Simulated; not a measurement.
In₂Pt (space group Fm-3m, No. 225). Coordinates: the input geometry of an electronic-structure calculation (not necessarily at equilibrium).

```cif
data_structure
_symmetry_space_group_name_H-M 'P 1'
_symmetry_Int_Tables_number 1
_cell_length_a 6.4113
_cell_length_b 6.4113
_cell_length_c 6.4113
_cell_angle_alpha 90.000
_cell_angle_beta 90.000
_cell_angle_gamma 90.000
_cell_volume 263.53
loop_
_atom_site_label
_atom_site_type_symbol
_atom_site_fract_x
_atom_site_fract_y
_atom_site_fract_z
_atom_site_occupancy
In1 In 0.25000 0.75000 0.75000 1
In2 In 0.25000 0.25000 0.75000 1
Pt1 Pt 0.00000 0.00000 0.00000 1
In3 In 0.25000 0.25000 0.25000 1
In4 In 0.25000 0.75000 0.25000 1
Pt2 Pt 0.00000 0.50000 0.50000 1
In5 In 0.75000 0.75000 0.25000 1
In6 In 0.75000 0.25000 0.25000 1
Pt3 Pt 0.50000 0.00000 0.50000 1
In7 In 0.75000 0.25000 0.75000 1
In8 In 0.75000 0.75000 0.75000 1
Pt4 Pt 0.50000 0.50000 0.00000 1
```

Bonds are taken as In–Pt below 3.1 Å. Atoms with one bond or none are removed and atoms with two bonds are replaced by edges, until no such atom is left.

Derive the underlying net.

The result is a binodal (4,8)-connected, three-periodic net: In is a 4-connected node; Pt is an 8-connected node, in the ratio 2:1. It is the flu net, known from fluorite. It is a single net, without interpenetration.

| node | links | point symbol | coordination sequence |
| --- | --- | --- | --- |
| In | 4 | 4⁶ | 4 22 24 82 64 182 124 322 |
| Pt | 8 | 4¹²·6¹²·8⁴ | 8 12 48 42 128 92 248 162 |

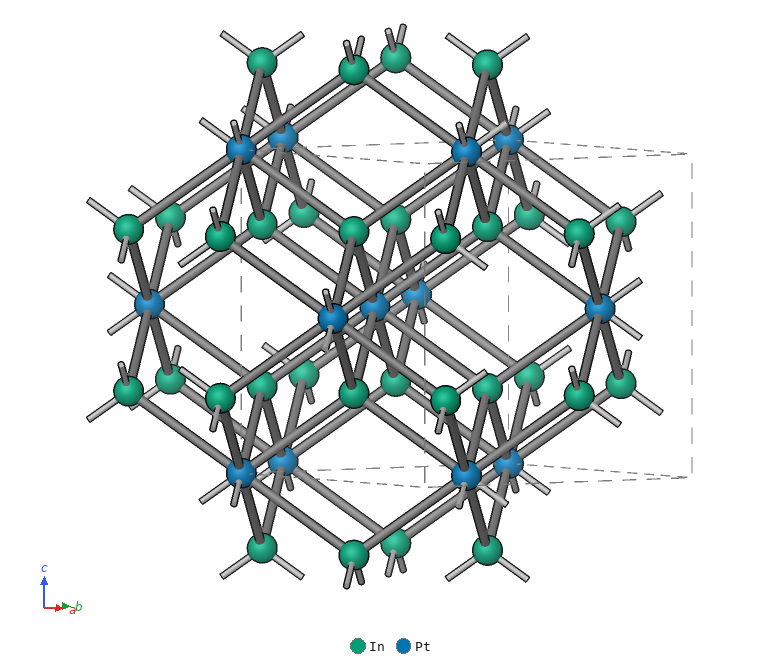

Nodes are coloured by topological kind. Short stubs are edges that leave the cut-out.

Time and hardware: the run behind this (3 atoms in its input) took 74 s of wall time on one thread of Intel Xeon 6975P-C (Granite Rapids), with a peak memory of 0.84 GiB. Launch command: `dft run input.yaml --threads 1 --pin off --max-ram 4096MiB --backend cpu --events-out ev --progress --plain --runs-dir out`. The host was shared with other jobs. The program was a development build.
